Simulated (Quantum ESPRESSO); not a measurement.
## Run report: PbClF, band-structure run (part 1 of 3)

PbClF (P4/nmm, 6 atoms in the cell), computed with Kohn-Sham DFT of a periodic cell, r2SCAN, SG15 PBE 1.2, no spin polarisation (Quantum ESPRESSO 7.5).

The structure derives from an entry of the Crystallography Open Database.

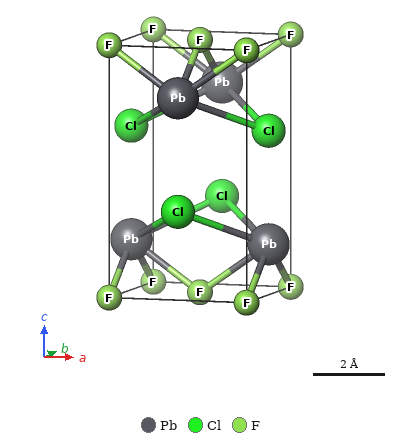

The input geometry (ball-and-stick view of the cell of the calculation, seen slightly off an axis). An atom can appear more than once, as a periodic image.

## Key numbers

```json
{"quantity": "outcome", "value": "converged"}
{"quantity": "space group (tolerance 0.01 Å)", "value": "P4/nmm (129)"}
{"quantity": "electrons treated", "value": "56"}
{"quantity": "free energy", "value": "−5184.4003 eV"}
{"quantity": "Fermi energy", "value": "7.655 eV"}
{"quantity": "gap on the k-point mesh", "value": "4.04 eV"}
{"quantity": "gap on the band path", "value": "3.75 eV"}
{"quantity": "pressure", "value": "−0.37 GPa"}
{"quantity": "largest force (length of the vector)", "value": "0.276 eV/Å"}
{"quantity": "hardware", "value": "2 threads of Intel Xeon @ 2.50GHz (Skylake/Cascade Lake), 16 GiB of memory available, shared host"}
{"quantity": "wall time", "value": "20 min (CPU time 40 min)"}
{"quantity": "peak memory", "value": "0.76 GiB"}
```

Further notes kept with the run: potentials made for another functional; this file of Cl or I parts from the other sets. Points of doubt noted for this run: potentials made for another functional; this file of cl or i parts from the other sets. Spin–orbit coupling is left out, which matters for Pb.

## Input
```
&CONTROL
  calculation = 'scf'
  prefix = 'pwscf'
  outdir = './tmp'
  pseudo_dir = './pseudo'
  tprnfor = .true.
  tstress = .true.
  disk_io = 'low'
/
&SYSTEM
  ibrav = 0
  celldm(1) = 8
  nat = 6
  ntyp = 3
  ecutwfc = 88
  nbnd = 38
  input_dft = 'r2scan'
  occupations = 'smearing'
  smearing = 'fd'
  degauss = 0.00367493
  nosym = .true.
/
&ELECTRONS
  conv_thr = 1d-08
  electron_maxstep = 120
  mixing_beta = 0.5
/
ATOMIC_SPECIES
Pb   207.2000 Pb_ONCV_PBE-1.2.upf
Cl    35.4500 Cl_ONCV_PBE-1.2.upf
F     18.9984 F_ONCV_PBE-1.2.upf
CELL_PARAMETERS alat
  0.9699019334642   0.0000000000000   0.0000000000000
  0.0000000000000   0.9699019334642   0.0000000000000
  0.0000000000000   0.0000000000000   1.7078399851305
ATOMIC_POSITIONS crystal
Pb     0.5000000000    0.0000000000    0.8000000000
Pb     0.0000000000    0.5000000000    0.2000000000
Cl     0.5000000000    0.0000000000    0.3500000000
Cl     0.0000000000    0.5000000000    0.6500000000
F      0.5000000000    0.5000000000    0.0000000000
F      0.0000000000    0.0000000000    0.0000000000
K_POINTS automatic
6 6 3 0 0 0
```

## File bands.in
```
&CONTROL
  calculation = 'bands'
  prefix = 'pwscf'
  outdir = './tmp'
  pseudo_dir = './pseudo'
  disk_io = 'low'
  verbosity = 'high'
/
&SYSTEM
  ibrav = 0
  celldm(1) = 8
  nat = 6
  ntyp = 3
  ecutwfc = 88
  nbnd = 38
  input_dft = 'r2scan'
  occupations = 'smearing'
  smearing = 'fd'
  degauss = 0.00367493
  nosym = .true.
/
&ELECTRONS
  conv_thr = 1d-08
  electron_maxstep = 120
  mixing_beta = 0.5
  diago_full_acc = .true.
  startingwfc = 'random'
/
ATOMIC_SPECIES
Pb   207.2000 Pb_ONCV_PBE-1.2.upf
Cl    35.4500 Cl_ONCV_PBE-1.2.upf
F     18.9984 F_ONCV_PBE-1.2.upf
CELL_PARAMETERS alat
  0.9699019334642   0.0000000000000   0.0000000000000
  0.0000000000000   0.9699019334642   0.0000000000000
  0.0000000000000   0.0000000000000   1.7078399851305
ATOMIC_POSITIONS crystal
Pb     0.5000000000    0.0000000000    0.8000000000
Pb     0.0000000000    0.5000000000    0.2000000000
Cl     0.5000000000    0.0000000000    0.3500000000
Cl     0.0000000000    0.5000000000    0.6500000000
F      0.5000000000    0.5000000000    0.0000000000
F      0.0000000000    0.0000000000    0.0000000000
K_POINTS crystal
60
 0.0000000000  0.0000000000  0.0000000000 1
 0.0000000000  0.0833333333  0.0000000000 1
 0.0000000000  0.1666666667  0.0000000000 1
 0.0000000000  0.2500000000  0.0000000000 1
 0.0000000000  0.3333333333  0.0000000000 1
 0.0000000000  0.4166666667  0.0000000000 1
 0.0000000000  0.5000000000  0.0000000000 1
 0.0833333333  0.5000000000  0.0000000000 1
 0.1666666667  0.5000000000  0.0000000000 1
 0.2500000000  0.5000000000  0.0000000000 1
 0.3333333333  0.5000000000  0.0000000000 1
 0.4166666667  0.5000000000  0.0000000000 1
 0.5000000000  0.5000000000  0.0000000000 1
 0.4444444444  0.4444444444  0.0000000000 1
 0.3888888889  0.3888888889  0.0000000000 1
 0.3333333333  0.3333333333  0.0000000000 1
 0.2777777778  0.2777777778  0.0000000000 1
 0.2222222222  0.2222222222  0.0000000000 1
 0.1666666667  0.1666666667  0.0000000000 1
 0.1111111111  0.1111111111  0.0000000000 1
 0.0555555556  0.0555555556  0.0000000000 1
 0.0000000000  0.0000000000  0.0000000000 1
 0.0000000000  0.0000000000  0.1666666667 1
 0.0000000000  0.0000000000  0.3333333333 1
 0.0000000000  0.0000000000  0.5000000000 1
 0.0000000000  0.0714285714  0.5000000000 1
 0.0000000000  0.1428571429  0.5000000000 1
 0.0000000000  0.2142857143  0.5000000000 1
 0.0000000000  0.2857142857  0.5000000000 1
 0.0000000000  0.3571428571  0.5000000000 1
 0.0000000000  0.4285714286  0.5000000000 1
 0.0000000000  0.5000000000  0.5000000000 1
 0.0714285714  0.5000000000  0.5000000000 1
 0.1428571429  0.5000000000  0.5000000000 1
 0.2142857143  0.5000000000  0.5000000000 1
 0.2857142857  0.5000000000  0.5000000000 1
 0.3571428571  0.5000000000  0.5000000000 1
 0.4285714286  0.5000000000  0.5000000000 1
 0.5000000000  0.5000000000  0.5000000000 1
 0.4545454545  0.4545454545  0.5000000000 1
 0.4090909091  0.4090909091  0.5000000000 1
 0.3636363636  0.3636363636  0.5000000000 1
 0.3181818182  0.3181818182  0.5000000000 1
 0.2727272727  0.2727272727  0.5000000000 1
 0.2272727273  0.2272727273  0.5000000000 1
 0.1818181818  0.1818181818  0.5000000000 1
 0.1363636364  0.1363636364  0.5000000000 1
 0.0909090909  0.0909090909  0.5000000000 1
 0.0454545455  0.0454545455  0.5000000000 1
 0.0000000000  0.0000000000  0.5000000000 1
 0.0000000000  0.5000000000  0.0000000000 1
 0.0000000000  0.5000000000  0.1250000000 1
 0.0000000000  0.5000000000  0.2500000000 1
 0.0000000000  0.5000000000  0.3750000000 1
 0.0000000000  0.5000000000  0.5000000000 1
 0.5000000000  0.5000000000  0.0000000000 1
 0.5000000000  0.5000000000  0.1250000000 1
 0.5000000000  0.5000000000  0.2500000000 1
 0.5000000000  0.5000000000  0.3750000000 1
 0.5000000000  0.5000000000  0.5000000000 1
```

Run as:
```bash
OMP_NUM_THREADS=1 mpirun -n 2 pw.x -nk 2 -in pw.in > pw.out
OMP_NUM_THREADS=1 mpirun -n 2 pw.x -nk 2 -in bands.in > bands.out
```

## The program's output
```
This program is part of the open-source Quantum ESPRESSO suite
     for quantum simulation of materials; please cite
         "P. Giannozzi et al., J. Phys.:Condens. Matter 21 395502 (2009);
         "P. Giannozzi et al., J. Phys.:Condens. Matter 29 465901 (2017);
         "P. Giannozzi et al., J. Chem. Phys. 152 154105 (2020);
          URL
     in publications or presentations arising from this work. More details at

     IMPORTANT: XC functional enforced from input :
     Exchange-correlation= R2SCAN
                           (   0   0   0   0   0 497 498)
     Any further DFT definition will be discarded
     Please, verify this is what you really want

     K-points division:     npool     =       2
     Subspace diagonalization in iterative solution of the eigenvalue problem:
     a serial algorithm will be used

     G-vector sticks info
     --------------------
     sticks:   dense  smooth     PW     G-vecs:    dense   smooth      PW
     Sum        1685    1685    481                91717    91717   13779

     Using Slab Decomposition

     bravais-lattice index     =            0
     lattice parameter (alat)  =       8.0000  a.u.
     unit-cell volume          =     822.5699 (a.u.)^3
     number of atoms/cell      =            6
     number of atomic types    =            3
     number of electrons       =        56.00
     number of Kohn-Sham states=           38
     kinetic-energy cutoff     =      88.0000  Ry
     charge density cutoff     =     352.0000  Ry
     scf convergence threshold =      1.0E-08
     mixing beta               =       0.5000
     number of iterations used =            8  plain     mixing
     Exchange-correlation= R2SCAN
                           (   0   0   0   0   0 497 498)

     celldm(1)=   8.000000  celldm(2)=   0.000000  celldm(3)=   0.000000
     celldm(4)=   0.000000  celldm(5)=   0.000000  celldm(6)=   0.000000

     crystal axes: (cart. coord. in units of alat)
               a(1) = (   0.969902   0.000000   0.000000 )
               a(2) = (   0.000000   0.969902   0.000000 )
               a(3) = (   0.000000   0.000000   1.707840 )

     reciprocal axes: (cart. coord. in units 2 pi/alat)
               b(1) = (  1.031032  0.000000  0.000000 )
               b(2) = (  0.000000  1.031032  0.000000 )
               b(3) = (  0.000000  0.000000  0.585535 )

     PseudoPot. # 1 for Pb read from file:
     Pb_ONCV_PBE-1.2.upf
     Pseudo is Norm-conserving, Zval = 14.0
     Generated using ONCVPSP code by D. R. Hamann
     Using radial grid of  602 points,  8 beta functions with:
                l(1) =   0
                l(2) =   0
                l(3) =   1
                l(4) =   1
                l(5) =   2
                l(6) =   2
                l(7) =   3
                l(8) =   3

     PseudoPot. # 2 for Cl read from file:
     Cl_ONCV_PBE-1.2.upf
     Pseudo is Norm-conserving, Zval =  7.0
     Generated using ONCVPSP code by D. R. Hamann
     Using radial grid of  602 points,  4 beta functions with:
                l(1) =   0
                l(2) =   0
                l(3) =   1
                l(4) =   1

     PseudoPot. # 3 for F  read from file:
     F_ONCV_PBE-1.2.upf
     Pseudo is Norm-conserving, Zval =  7.0
     Generated using ONCVPSP code by D. R. Hamann
     Using radial grid of  602 points,  4 beta functions with:
                l(1) =   0
                l(2) =   0
                l(3) =   1
                l(4) =   1

     atomic species   valence    mass     pseudopotential
     Pb               14.00   207.20000     Pb( 1.00)
     Cl                7.00    35.45000     Cl( 1.00)
     F                 7.00    18.99840     F ( 1.00)

     No symmetry found

   Cartesian axes

     site n.     atom                  positions (alat units)
         1        Pb     tau(   1) = (   0.4849510   0.0000000   1.3662720  )
         2        Pb     tau(   2) = (   0.0000000   0.4849510   0.3415680  )
         3        Cl     tau(   3) = (   0.4849510   0.0000000   0.5977440  )
         4        Cl     tau(   4) = (   0.0000000   0.4849510   1.1100960  )
         5        F      tau(   5) = (   0.4849510   0.4849510   0.0000000  )
         6        F      tau(   6) = (   0.0000000   0.0000000   0.0000000  )

     number of k points=    56  Fermi-Dirac smearing, width (Ry)=  0.0037
                       cart. coord. in units 2pi/alat
        k(    1) = (   0.0000000   0.0000000   0.0000000), wk =   0.0185185
        k(    2) = (   0.0000000   0.0000000   0.1951783), wk =   0.0370370
        k(    3) = (   0.0000000   0.1718387   0.0000000), wk =   0.0370370
        k(    4) = (   0.0000000   0.1718387   0.1951783), wk =   0.0370370
        k(    5) = (   0.0000000   0.1718387  -0.1951783), wk =   0.0370370
        k(    6) = (   0.0000000   0.3436774   0.0000000), wk =   0.0370370
        k(    7) = (   0.0000000   0.3436774   0.1951783), wk =   0.0370370
        k(    8) = (   0.0000000   0.3436774  -0.1951783), wk =   0.0370370
        k(    9) = (   0.0000000  -0.5155160   0.0000000), wk =   0.0185185
        k(   10) = (   0.0000000  -0.5155160   0.1951783), wk =   0.0370370
        k(   11) = (   0.1718387   0.0000000   0.0000000), wk =   0.0370370
        k(   12) = (   0.1718387   0.0000000   0.1951783), wk =   0.0370370
        k(   13) = (   0.1718387   0.0000000  -0.1951783), wk =   0.0370370
        k(   14) = (   0.1718387   0.1718387   0.0000000), wk =   0.0370370
        k(   15) = (   0.1718387   0.1718387   0.1951783), wk =   0.0370370
        k(   16) = (   0.1718387   0.1718387  -0.1951783), wk =   0.0370370
        k(   17) = (   0.1718387   0.3436774   0.0000000), wk =   0.0370370
        k(   18) = (   0.1718387   0.3436774   0.1951783), wk =   0.0370370
        k(   19) = (   0.1718387   0.3436774  -0.1951783), wk =   0.0370370
        k(   20) = (   0.1718387  -0.5155160   0.0000000), wk =   0.0370370
        k(   21) = (   0.1718387  -0.5155160   0.1951783), wk =   0.0370370
        k(   22) = (   0.1718387  -0.5155160  -0.1951783), wk =   0.0370370
        k(   23) = (   0.1718387  -0.3436774   0.0000000), wk =   0.0370370
        k(   24) = (   0.1718387  -0.3436774   0.1951783), wk =   0.0370370
        k(   25) = (   0.1718387  -0.3436774  -0.1951783), wk =   0.0370370
        k(   26) = (   0.1718387  -0.1718387   0.0000000), wk =   0.0370370
        k(   27) = (   0.1718387  -0.1718387   0.1951783), wk =   0.0370370
        k(   28) = (   0.1718387  -0.1718387  -0.1951783), wk =   0.0370370
        k(   29) = (   0.3436774   0.0000000   0.0000000), wk =   0.0370370
        k(   30) = (   0.3436774   0.0000000   0.1951783), wk =   0.0370370
        k(   31) = (   0.3436774   0.0000000  -0.1951783), wk =   0.0370370
        k(   32) = (   0.3436774   0.1718387   0.0000000), wk =   0.0370370
        k(   33) = (   0.3436774   0.1718387   0.1951783), wk =   0.0370370
        k(   34) = (   0.3436774   0.1718387  -0.1951783), wk =   0.0370370
        k(   35) = (   0.3436774   0.3436774   0.0000000), wk =   0.0370370
        k(   36) = (   0.3436774   0.3436774   0.1951783), wk =   0.0370370
        k(   37) = (   0.3436774   0.3436774  -0.1951783), wk =   0.0370370
        k(   38) = (   0.3436774  -0.5155160   0.0000000), wk =   0.0370370
        k(   39) = (   0.3436774  -0.5155160   0.1951783), wk =   0.0370370
        k(   40) = (   0.3436774  -0.5155160  -0.1951783), wk =   0.0370370
        k(   41) = (   0.3436774  -0.3436774   0.0000000), wk =   0.0370370
        k(   42) = (   0.3436774  -0.3436774   0.1951783), wk =   0.0370370
        k(   43) = (   0.3436774  -0.3436774  -0.1951783), wk =   0.0370370
        k(   44) = (   0.3436774  -0.1718387   0.0000000), wk =   0.0370370
        k(   45) = (   0.3436774  -0.1718387   0.1951783), wk =   0.0370370
        k(   46) = (   0.3436774  -0.1718387  -0.1951783), wk =   0.0370370
        k(   47) = (  -0.5155160   0.0000000   0.0000000), wk =   0.0185185
        k(   48) = (  -0.5155160   0.0000000   0.1951783), wk =   0.0370370
        k(   49) = (  -0.5155160   0.1718387   0.0000000), wk =   0.0370370
        k(   50) = (  -0.5155160   0.1718387   0.1951783), wk =   0.0370370
        k(   51) = (  -0.5155160   0.1718387  -0.1951783), wk =   0.0370370
        k(   52) = (  -0.5155160   0.3436774   0.0000000), wk =   0.0370370
        k(   53) = (  -0.5155160   0.3436774   0.1951783), wk =   0.0370370
        k(   54) = (  -0.5155160   0.3436774  -0.1951783), wk =   0.0370370
        k(   55) = (  -0.5155160  -0.5155160   0.0000000), wk =   0.0185185
        k(   56) = (  -0.5155160  -0.5155160   0.1951783), wk =   0.0370370

     Dense  grid:    91717 G-vectors     FFT dimensions: (  48,  48,  81)

     WARNING: libxc functional with ID  497 depends
      on external parameters: check the user_guide of
      QE if you need to modify them or to check their
      default values.

     WARNING: libxc functional with ID  498 depends
      on external parameters: check the user_guide of
      QE if you need to modify them or to check their
      default values.

     Initial potential from superposition of free atoms

     starting charge      55.7858, renormalised to      56.0000
     Starting wfcs are random

     Self-consistent Calculation

     iteration #  1     ecut=    88.00 Ry     beta= 0.50
     Davidson diagonalization with overlap
     ethr =  1.00E-02,  avg # of iterations =  9.9

     total energy              =    -380.76420929 Ry
     estimated scf accuracy    <      56.27635662 Ry

     iteration #  2     ecut=    88.00 Ry     beta= 0.50
     Davidson diagonalization with overlap
     ethr =  1.00E-02,  avg # of iterations =  1.0

     total energy              =    -381.01678203 Ry
     estimated scf accuracy    <      13.01872823 Ry

     iteration #  3     ecut=    88.00 Ry     beta= 0.50
     Davidson diagonalization with overlap
     ethr =  1.00E-02,  avg # of iterations =  1.0
```
